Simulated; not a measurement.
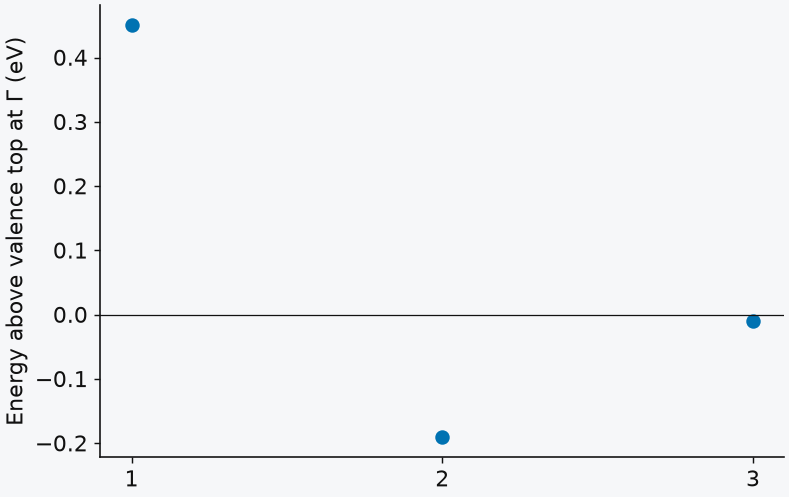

Lowest conduction level at Γ, counted from the valence-band top at Γ, by several methods on one cell of diamond-type Ge, space group Fd-3m, 2 atoms in the primitive cell; cubic a = 5.658 Å. All runs are without spin-orbit coupling and carry no moments. A negative value at Γ means that the s-like level, then filled, lies under the p-like triplet: the bands are inverted and there is no gap.

### Which column is which method? They are LDA, r2SCAN and PBEsol.

1 is r2SCAN; 2 is LDA; 3 is PBEsol.

| method | program | Γ (eV) |
| --- | --- | --- |
| LDA | LAPW | −0.19 |
| PBEsol | LAPW | −0.01 |
| r2SCAN | LAPW | 0.45 |

### Which methods leave a gap at Γ?

r2SCAN (0.45 eV); under LDA and PBEsol the bands are inverted and the gap is closed.

Settings. LDA: all-electron LAPW, 10×10×10 k mesh, Fermi-Dirac smearing of 0.05 eV. PBEsol: all-electron LAPW, 10×10×10 k mesh, Fermi-Dirac smearing of 0.05 eV. r2SCAN: all-electron LAPW, 10×10×10 k mesh, Fermi-Dirac smearing of 0.05 eV.

Spin-orbit coupling is left out, which matters for Ge. Measured Ge has an indirect gap, with the conduction bottom at L. LDA, GGA and most meta-GGA functionals understate gaps. Measured Ge has a positive gap at its own volume; LDA and PBEsol close it.

Time and hardware: 3 timed runs behind this (inputs of 2 atoms) took 28 to 36 s of wall time each, on one thread of Arm Neoverse V1. Launch command: `dft run input.yaml --threads 1 --pin off --max-ram 2048MiB --backend cpu --events-out ev --progress --plain --runs-dir out`. The hosts were shared with other jobs. The program was a development build.
